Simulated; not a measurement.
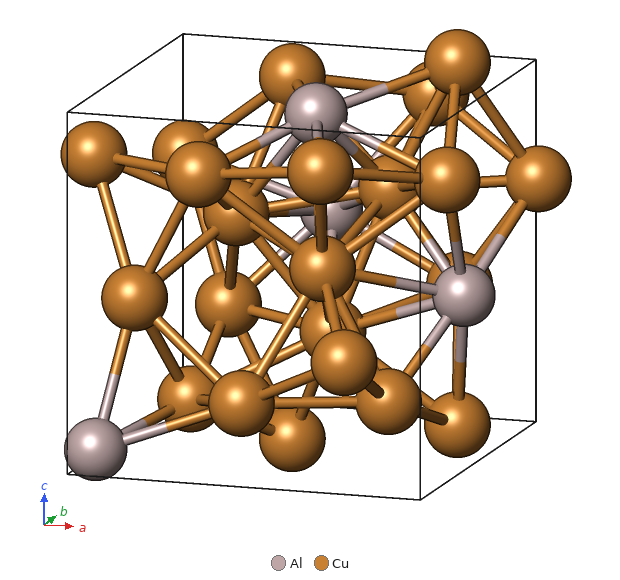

This ball-and-stick model is shown slightly off an axis. The parallelepiped is the conventional unit cell.

AlCu4, space group P2_13 (No. 198), a = 6.25 Å, b = 6.25 Å, c = 6.25 Å, α = 90.00°, β = 90.00°, γ = 90.00°.

Run with an electronic-structure code, DFT r2SCAN, scalar-relativistic, plane waves, PAW and these settings: a kinetic-energy cutoff of 500 eV, 6×6×6 k-points, Gaussian smearing of 0.1 eV, no spin polarisation.

> Is the electronic structure metallic or gapped?

No gap: in this calculation bands cross the Fermi level.

> What pressure does the calculation give for this cell?

The computed pressure is 0.0 GPa, close to zero.

Starting structure: a structure listed in the Materials Project. Earlier steps of the study, as a rule a relaxation of our own, may have changed the cell and positions, so they can lie some per cent off the listed ones. It went into a calculation with the program.

Run time: the r2SCAN single point behind this (20 atoms in its input) took 3.3 min (wall time) on 4 threads of virtual AMD Turin (Zen 5), with a peak memory of 4.1 GiB. The host was shared, so the time is rough. The program was a development build.
